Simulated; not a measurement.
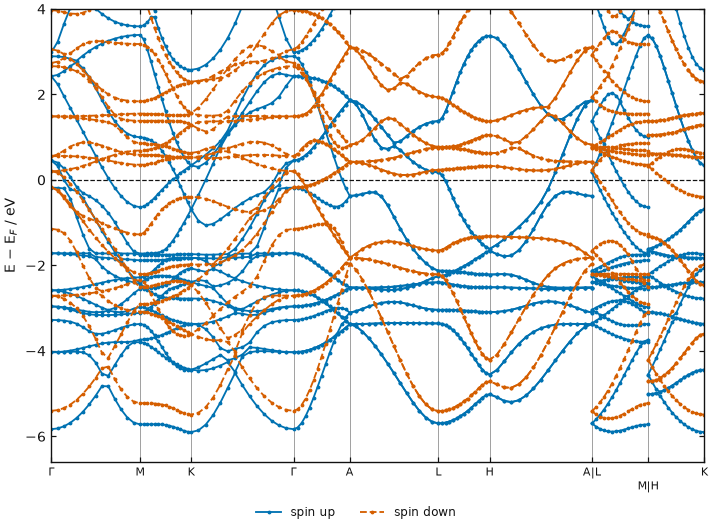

Band structure. Energies are counted from the Fermi level.

Which of these calculations gave it?
A. MnSb, space group P6_3/mmc, 4 atoms in the cell, MnSb type; PBE
B. EuMg₂Sb₂, space group P-3m1 (No. 164), 5 atoms in the cell, EuMg2Sb2 type; PBE+SOC
C. BW₂, space group I4/mcm, 6 atoms in the cell, BW2 type; PBE+SOC

A. A metal: 3 spin-up and 2 spin-down bands cross the Fermi level along this path. At Γ the nearest levels lie 0.17 eV below and 0.20 eV above the Fermi level. A hexagonal (primitive) lattice: the path Γ–M–K–Γ–A–L–H–A|L–M|H–K runs through the special points of its Brillouin zone.

DFT PBE, scalar-relativistic, plane waves, PAW, spin-polarised, 10×10×6 k mesh, Gaussian smearing of 0.05 eV.

Cost: 3 timed runs behind this (inputs of 4 to 6 atoms) took 18 to 98 s of wall time each, on 4 threads of Arm Neoverse V2 or Intel Xeon 6975P-C (Granite Rapids). The hosts were shared, and the program was a development build.
